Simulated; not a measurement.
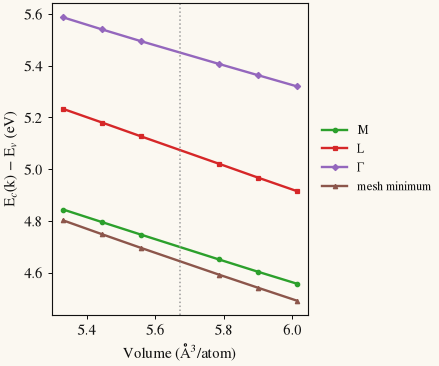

Lowest conduction level at each named k point, counted from the valence-band top at Γ, and the lowest one over the whole k mesh (the mesh minimum, which lies off these points). One run is left out (dotted line).

System: C, space group P6_3/mmc, 8 atoms in the cell. The cell is scaled at fixed shape and fractional positions. At 5.67 Å³/atom, a = 2.522 Å, c = 8.237 Å (hexagonal axes). r2SCAN with D4 dispersion, built-in PAW, no spin polarisation, no spin-orbit coupling, 12×12×4 k mesh, 500 eV cutoff.

```csv
volume,M (eV),L (eV),Γ (eV),mesh minimum (eV),pressure (GPa)
5.33 Å³/atom,4.84,5.23,5.59,4.80,26.5
5.45 Å³/atom,4.79,5.18,5.54,4.75,15.3
5.56 Å³/atom,4.75,5.13,5.49,4.70,5.2
5.79 Å³/atom,4.65,5.02,5.41,4.59,−12.5
5.90 Å³/atom,4.60,4.97,5.36,4.54,−20.1
6.01 Å³/atom,4.56,4.92,5.32,4.49,−27.1
```

Q: Estimate the values at 5.67 Å³/atom.

A: Fits through the other points against the logarithm of the volume give 4.70 eV at M, 5.07 eV at L, 5.45 eV at Γ and 4.64 eV at the mesh minimum (straight lines). The run itself gives 4.70, 5.07, 5.45 and 4.64 eV, within 0.01 eV of the estimates.

Q: What are the deformation potentials dE/d ln V?

A: Straight lines against ln V have slopes of −2.4 eV at M, −2.6 eV at L, −2.2 eV at Γ and −2.6 eV at the mesh minimum.

The PAW data sets were made with another functional. LDA, GGA and most meta-GGA functionals understate gaps. This is a hexagonal form of diamond, not graphite.

Timing: 7 timed runs behind this (r2SCAN+D4 single point; inputs of 8 atoms) took 4.9 to 6.8 s of wall time each (median 5.5 s), on 2 threads of Arm Neoverse V1. Launch command: `dft run input.yaml --threads 2 --pin off --max-ram 5120MiB --backend cpu --events-out ev --progress --plain --runs-dir out`. The hosts were shared with other jobs. The program was a development build.
